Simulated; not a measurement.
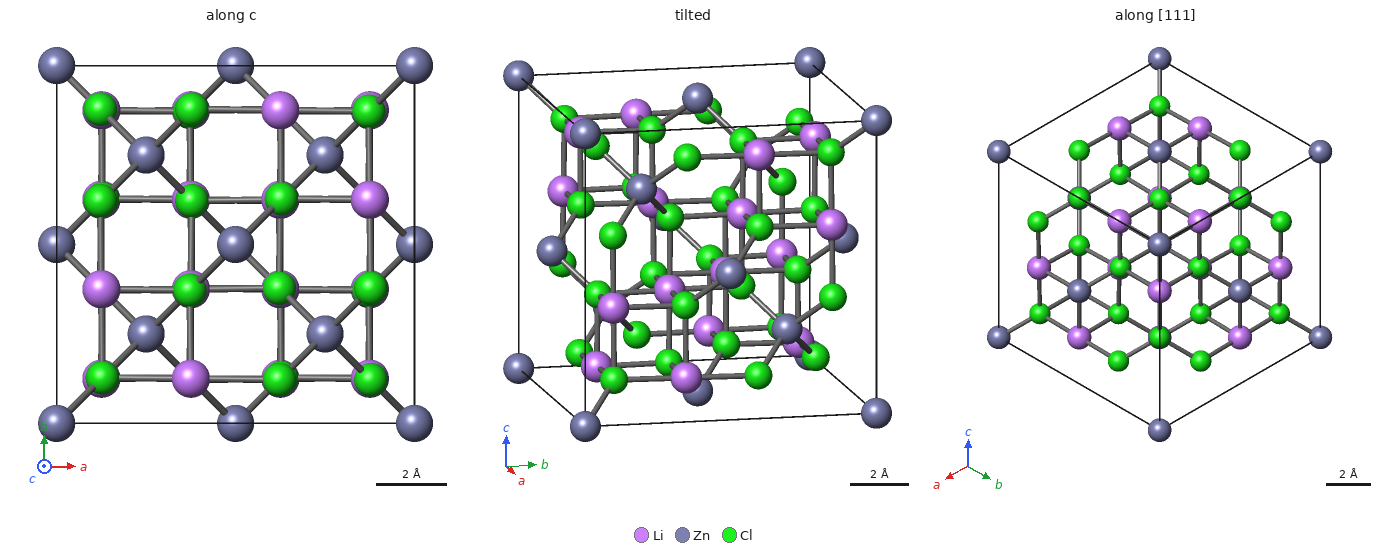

The image is a ball-and-stick drawing of a crystal, viewed along the c axis, slightly off an axis and along [111]. The conventional unit cell is drawn as a box.

Unit-cell dimensions: a = 10.35 Å, b = 10.35 Å, c = 10.35 Å, α = 90.00°, β = 90.00°, γ = 90.00°.

A stick is drawn for Cl–Li up to 2.99 Å, Cl–Zn up to 2.89 Å (cut-off distances).

The composition is Li2ZnCl4.

**Which of the Bravais lattices applies?**

Face-centred cubic.

**Which known structure type is this?**

Spinel.

**What is Li bonded to?**

Each Li has six Cl in an octahedral arrangement at about 2.6 Å.

**Describe the connectivity.**

With all bonds counted the structure is a three-dimensional framework. Leaving out the bonds to Li, what remains is separate ZnCl4 groups.

The initial geometry was a structure as deposited in the Crystallography Open Database. Earlier steps of the study may have refined or changed the cell and positions. The program was used for an electronic-structure calculation on it.

The run behind this (14 atoms in its input) took 7.4 s (wall time) on one thread of AMD EPYC 9R14 (Zen 4), with a peak memory of 0.59 GiB. The host was shared, so the time is rough. The program was a development build.
